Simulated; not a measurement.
System: WS₂, space group R3m (No. 160).

The given structure:
```
W S
1.0
     1.55137    0.89568    5.72771
    -1.55137    0.89568    5.72771
     0.00000   -1.79136    5.72771
W S
1 2
Cartesian
  0.0000 0.0000 -0.0106
  0.0000 0.0000 13.0130
  0.0000 0.0000 9.8735
```

How it was computed, with an electronic-structure code: infrared-active and silent optical phonons at the zone centre of an insulator with atoms at rest in the given cell, intensity summed over the level, zero macroscopic field, imaginary frequencies are negative; PAW. Level: PBEsol, no spin polarisation.

```csv
setting,value
wave cutoff,420 eV
k mesh,12×12×12
occupations,fixed
pressure,7 GPa
```

Describe the result: the infrared spectrum of the zone-centre phonons.

The strongest infrared line is at 362.6 cm⁻¹, followed by 445.1 (95 % of it).

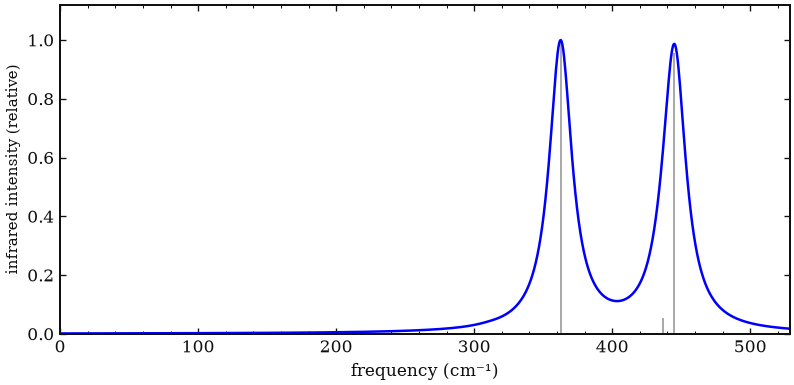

Lines are broadened by Lorentzians of 20 cm⁻¹ full width; the spectrum is scaled to its strongest line. These are zero-field (TO) frequencies; inactive modes don't show.

Keep in mind: a crossing between the sampled k points may be missed; gap may have closed between mesh points.

The PBEsol phonon run behind this took 6.8 min (wall time) on one thread of Intel Xeon 6975P-C (Granite Rapids), with a peak memory of 1.7 GiB. Command: `dft run input.yaml --threads 1 --pin off --max-ram 3072MiB --backend cpu --events-out ev --progress --plain --runs-dir out`. The host was shared, so the time is rough. The program was a development build.
